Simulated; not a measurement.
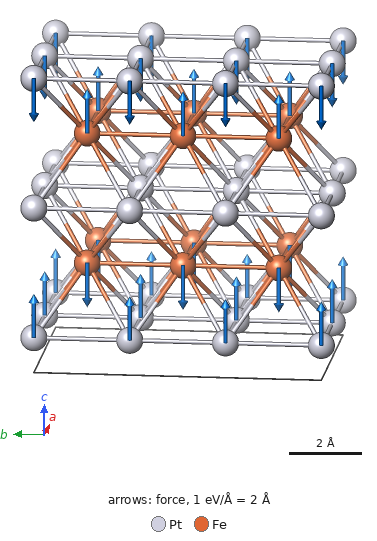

Starting geometry of a slab of composition Fe2Pt3 (cut from the P4/mmm phase) with the computed forces as blue arrows. The picture is a ball-and-stick view of the 2 × 3 repeat of the cell, outlined in the plane, without the vacuum, seen from a free direction.

Case: (0 0 1) slab, atoms relaxed. The slab is the (0 0 1) face of FePt.

Level of theory: DFT PBEsol, scalar-relativistic, plane waves, PAW. Set-up: plane-wave cutoff 420 eV; k-point mesh 13 × 13 × 1; occupations gaussian; smearing width 0.1 eV; collinear spin; dipole correction; atoms relaxed in a fixed cell; force threshold 0.02 eV/Å; at most 60 steps.

Is this structure relaxed? If not, where do the atoms go?

Answer. It isn't relaxed: the largest force vector, on Fe atoms, is 0.64 eV/Å. The final displacements follow the starting forces only in part (cosine between the two patterns 0.76). The largest moves relative to the structure's centre, 0.097 Å, are those of Pt atoms. By element the largest moves are Pt 0.097 Å, Fe 0.009 Å. The cell stays as it was. Some distances before and after: Fe–Pt 2.658 → 2.585 Å, Fe–Pt 2.658 → 2.664 Å. Over 3 geometry steps the energy falls by 70.5 meV per cell of the calculation. Largest force component: 0.64 eV/Å at the start, 0.00023 eV/Å at the end.

Run time: the PBEsol relaxation behind this (5 atoms in its input) needed 4.7 min (wall time) on one thread of Arm Neoverse V1, with a peak memory of 0.63 GiB. The command was `dft run input.yaml --threads 1 --pin off --max-ram 2560MiB --backend cpu --events-out ev --progress --plain --runs-dir out`. The host was shared with other jobs. The program was a development build.
